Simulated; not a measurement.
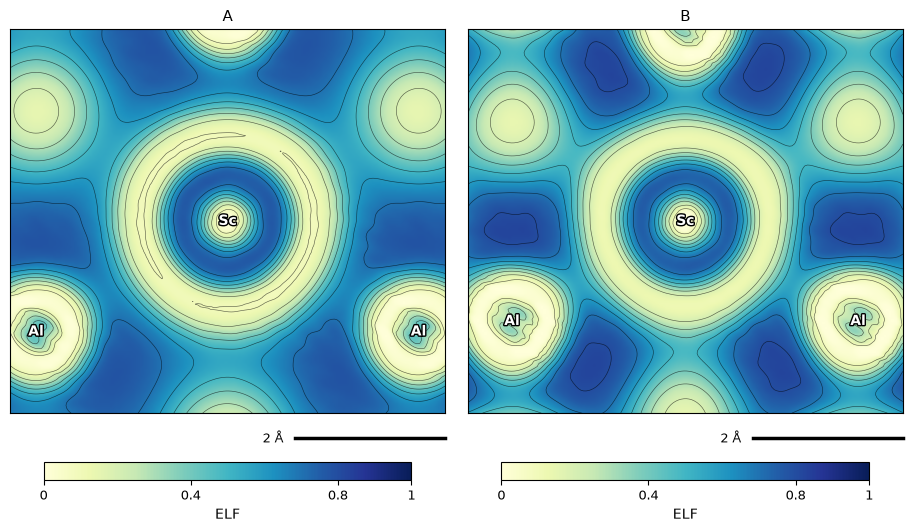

Sc2Al. The ELF of two cells that differ in size and shape, on the (001) plane of each (indices in the axes of the calculation cell), at one length scale and on one colour scale; one has 18.2 and the other 22.8 Å³ an atom.

Space group P6₃/mmc; a cell that goes back to a database of computed crystals (as listed there, or changed since), not necessarily the ambient phase.

These are results of an electronic-structure code, DFT PBEsol, scalar-relativistic, plane waves, PAW, not measurements.

Core electrons are frozen (PAW), and the valence fields are smoothed inside the atomic spheres.

The larger cell:

```cif
data_structure
_symmetry_space_group_name_H-M 'P 1'
_symmetry_Int_Tables_number 1
_cell_length_a 5.0934
_cell_length_b 5.0934
_cell_length_c 6.0855
_cell_angle_alpha 90.000
_cell_angle_beta 90.000
_cell_angle_gamma 120.000
_cell_volume 136.72
loop_
_atom_site_label
_atom_site_type_symbol
_atom_site_fract_x
_atom_site_fract_y
_atom_site_fract_z
_atom_site_occupancy
Sc1 Sc 0.00000 0.00000 0.00000 1
Sc2 Sc 0.00000 0.00000 0.50000 1
Sc3 Sc 0.33333 0.66667 0.75000 1
Sc4 Sc 0.66667 0.33333 0.25000 1
Al1 Al 0.33333 0.66667 0.25000 1
Al2 Al 0.66667 0.33333 0.75000 1
```

The smaller cell: a = 4.608 Å, b = 4.608 Å, c = 5.933 Å, α = 90.00°, β = 90.00°, γ = 120.00°.

> Which is the denser cell? Describe the effect of the change.

Panel B is the smaller cell, by 20 % in volume. From the larger cell to the smaller, the shortest Sc–Al contact goes from 2.94 to 2.66 Å, and the density at its midpoint from 0.16 to 0.22 e/Å³, the ELF there from 0.35 to 0.30; the pressure goes from −6 to 12 GPa.

Cost: of two timed runs behind this (PBEsol single point; inputs of 6 atoms), the shorter took 9.7 s of wall time and the longer 15 s, on 2 threads of Intel Xeon Platinum 8259CL (Skylake/Cascade Lake). Launch command: `dft run input.yaml --threads 2 --pin off --max-ram 5120MiB --backend cpu --events-out ev --progress --plain --runs-dir out`. The hosts were shared, and the program was a development build.
